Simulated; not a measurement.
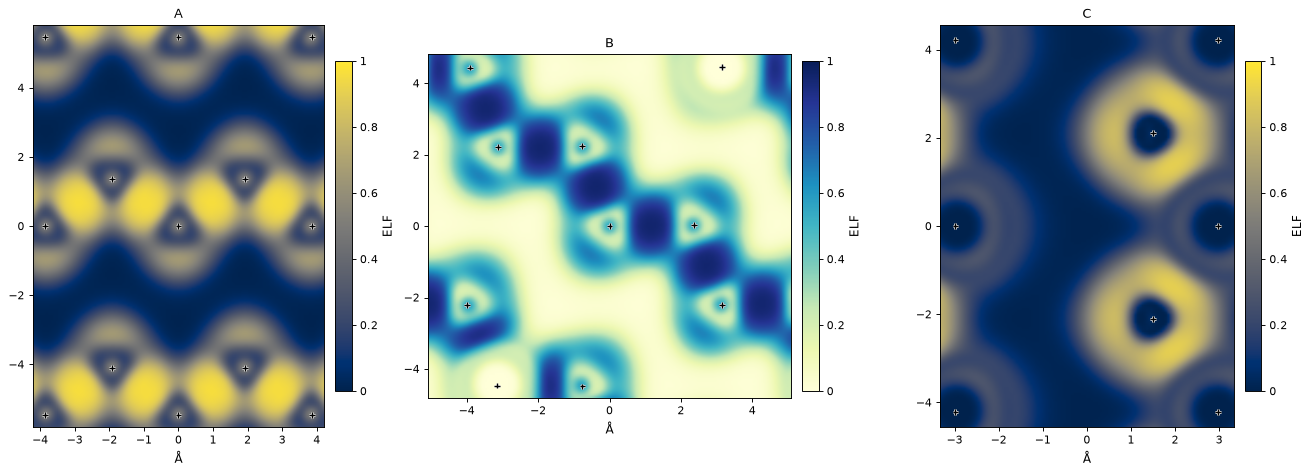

The ELF of 3 systems, each on a plane through atoms (crosses mark nuclei in the plane).

These are results of DFT PBE, scalar-relativistic, plane waves, PAW, not measurements.

System 1: ZnSi$_{31}$ (cell with a defect), the (100) plane of the calculation cell. 

```
Zn Si
1.0
     5.47009    5.47009   -5.47009
    -5.47009    5.47009    5.47009
     5.47009   -5.47009    5.47009
Zn Si
1 31
Direct
  0.50020 0.74965 0.00041
  0.25024 0.74883 0.25117
  0.00015 0.74964 0.50044
  0.50053 0.00211 0.74969
  0.75170 0.75044 0.75127
  0.25172 0.99955 0.00001
  0.00333 0.00074 0.25116
  0.50014 0.24964 0.50044
  0.74859 0.99766 0.49876
  0.24860 0.24893 0.74968
  0.00012 0.24963 0.00044
  0.49976 0.49852 0.25251
  0.75007 0.25032 0.24954
  0.24985 0.49977 0.50207
  0.99699 0.49718 0.74835
  0.75046 0.50156 0.00086
  0.24486 0.49619 0.74876
  0.00012 0.49934 0.00031
  0.75023 0.50102 0.25076
  0.25007 0.74987 0.50172
  0.50025 0.49955 0.50291
  0.00125 0.74943 0.75014
  0.75548 0.75326 0.00229
  0.25271 0.99969 0.25059
  0.49838 0.74594 0.25203
  0.99906 0.99825 0.49913
  0.75033 0.99995 0.75068
  0.24993 0.24970 0.00054
  0.50193 0.00303 0.99851
  0.00019 0.24957 0.25019
  0.74757 0.24725 0.49791
  0.50005 0.25202 0.75025
```

System 2: Si, the (11̄0) plane of the calculation cell. Space group Fd-3m; a structure from a database of computed crystals, not necessarily the ambient phase.

```
Si
1.0
     0.00000    5.47009   -5.47009
     5.47009    5.47009    0.00000
     5.47009    0.00000   -5.47009
Si
16
Cartesian
  1.3675 1.3675 -1.3675
  4.1026 4.1026 -1.3675
  1.3675 4.1026 -4.1026
  4.1026 6.8376 -4.1026
  4.1026 1.3675 -4.1026
  6.8376 4.1026 -4.1026
  4.1026 4.1026 -6.8376
  6.8376 6.8376 -6.8376
  5.4701 5.4701 -2.7350
  2.7350 2.7350 -2.7350
  5.4701 8.2051 -5.4701
  2.7350 5.4701 -5.4701
  8.2051 5.4701 -5.4701
  5.4701 2.7350 -5.4701
  8.2051 8.2051 -8.2051
  5.4701 5.4701 -8.2051
```

System 3: InP, the (101) plane of the conventional cell. Space group F-43m; a structure from a database of computed crystals, not necessarily the ambient phase.

```
In P
1.0
     5.95979    0.00000    0.00000
     0.00000    0.00000   -5.95979
     0.00000    5.95979    0.00000
In P
4 4
Direct
  0.50000 0.50000 0.00000
  0.00000 0.50000 0.50000
  0.00000 0.00000 0.00000
  0.50000 0.00000 0.50000
  0.75000 0.75000 0.25000
  0.25000 0.75000 0.75000
  0.25000 0.25000 0.25000
  0.75000 0.25000 0.75000
```

**Which map belongs to which system?**

Panel A is system 2, Si: the plane holds Si. Si–Si (2.37 Å): the ELF peaks at about 0.95 between the atoms (localised, covalent bonding). Panel B is system 1, ZnSi$_{31}$: the plane holds Zn and Si. Si–Si (2.35 Å): the ELF peaks at about 0.95 between the atoms. Panel C is system 3, InP: the plane holds In and P. In–P (2.58 Å): the ELF peaks at about 0.90 in the valence shell of P, 0.9 Å from its nucleus, and is about 0.55 at the midpoint.

Wall time of the runs: PBE single point (16 atoms), 9.5 s; PBE cell relaxation (2 atoms), 24 s; PBE relaxation (32 atoms), 9 min. They ran on 4 threads of Intel Xeon at 2.1 GHz (Emerald Rapids). Launch command: `dft run input.yaml --threads 4 --pin off --max-ram 8192MiB --backend cpu --events-out ev --progress --plain --runs-dir out`. Each time covers all that its run computed. The hosts were shared, so the times are rough. The program was a development build.
